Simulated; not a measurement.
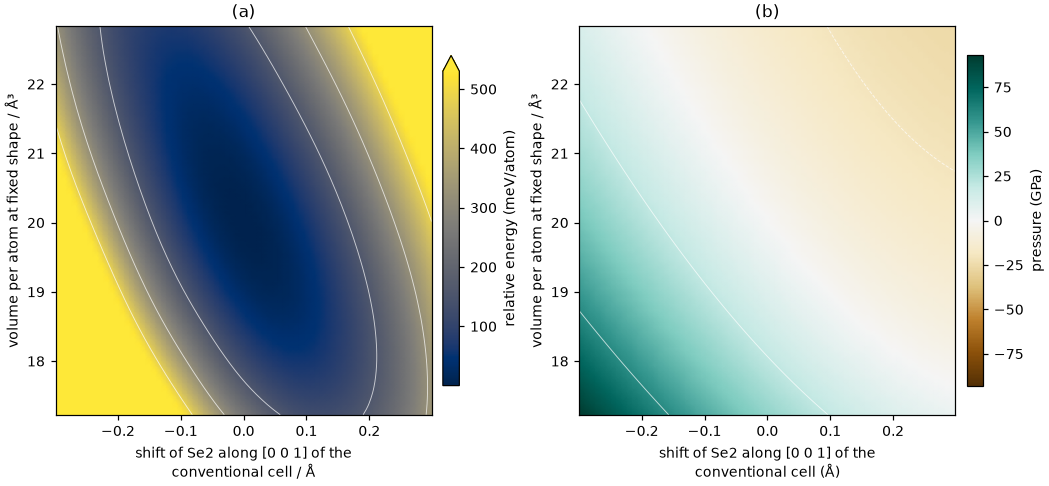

WSe2 (P-6m2, No. 187; 3 atoms in the cell). 
- The energy is mapped over a free internal coordinate and the cell.
- The first coordinate is: shift of Se2 along [0 0 1] of the conventional cell, Cartesian (0 0 1), its symmetry partners moved as symmetry demands (measured in the relaxed cell); the second: volume per atom at fixed shape.
- Nothing is relaxed (all other coordinates fixed).
- The scan uses a 7 × 7 grid.
- Points are written as (first, second).
- Energies are in meV/atom, from the lowest grid point.
- The band gap closes in part of the range.
- The calculation used an electronic-structure code, DFT LDA+D3(BJ), scalar-relativistic, plane waves, PAW. Settings: cutoff 420 eV, k-mesh 12×12×4 in the order of the run's cell vectors, gaussian smearing 0.05 eV, no spin polarisation.

Panel (a) is the energy and panel (b) the computed pressure on the same grid.

In the figure: a smooth colour map with a few white contour lines, one colour for all values above the top of the scale. Between grid points the surface is interpolated.

> How does the pressure vary over the map, and what is it at the lowest grid point?

It runs from −25 GPa at (0.3 Å, 22.84 Å³) to 93 GPa at (−0.3 Å, 17.23 Å³). At the lowest grid point, (0.0 Å, 20.03 Å³), it is 0 GPa. The pressure is minus the slope of the energy with volume, so it vanishes at the true minimum, which need not be a grid point.

PAW datasets: the set soft_1.

A run of the calculation behind this (3 atoms in its input) needed 7.6 min of wall time on one thread of Arm Neoverse N1. Command: `dft run input.yaml --threads 1 --pin off --max-ram 2048MiB --backend cpu --events-out ev --progress --plain --runs-dir out`. The host was shared, and the program was a development build.
